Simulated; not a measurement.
The compound is Sr₂CuO₃ (space group Immm, No. 71), taken as the geometry relaxed (final pressure about -6.8 GPa) with DFT, PAW plane waves, lda.

```yaml
crystal:
  lattice:
    - [3.50733, 0.00000, 0.00000]
    - [0.00000, 3.92052, 0.00000]
    - [0.00000, 0.00000, 12.73129]
  atoms:
    - { symbol: O, position: [0.00000, 0.00000, 0.00000] }
    - { symbol: Sr, position: [0.00000, 0.50000, 0.35407] }
    - { symbol: Sr, position: [0.50000, 0.00000, 0.14593] }
    - { symbol: Cu, position: [0.00000, 0.50000, 0.00000] }
    - { symbol: O, position: [0.00000, 0.50000, 0.15234] }
    - { symbol: O, position: [0.50000, 0.00000, 0.34766] }
    - { symbol: O, position: [0.50000, 0.50000, 0.50000] }
    - { symbol: Sr, position: [0.50000, 0.00000, 0.85407] }
    - { symbol: Sr, position: [0.00000, 0.50000, 0.64593] }
    - { symbol: Cu, position: [0.50000, 0.00000, 0.50000] }
    - { symbol: O, position: [0.50000, 0.00000, 0.65234] }
    - { symbol: O, position: [0.00000, 0.50000, 0.84766] }
```

Describe how the polyhedra about Cu are linked (bonds: Cu–O below 2.2 Å).

Cu: CuO4 square, sharing corners with two neighbours.

They form chains of corner-sharing squares along [010]. Their corner atoms also have Sr as close neighbours (those links are not drawn).

Centre to centre across a shared corner: 3.92 Å.

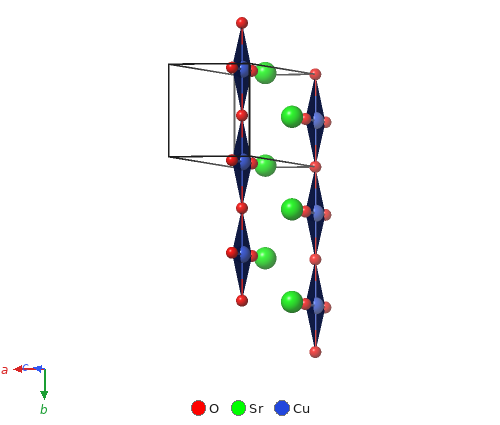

Polyhedra are drawn about Cu (bonds: Cu–O below 2.2 Å); other atoms are plain spheres.

The run behind this (6 atoms in its input) needed 56 s on 2 threads (processor not recorded). Command: `dft run input.yaml --threads 2 --pin off --max-ram 2560MiB --backend cpu --events-out ev --progress --plain --runs-dir out`. The program was a development build.
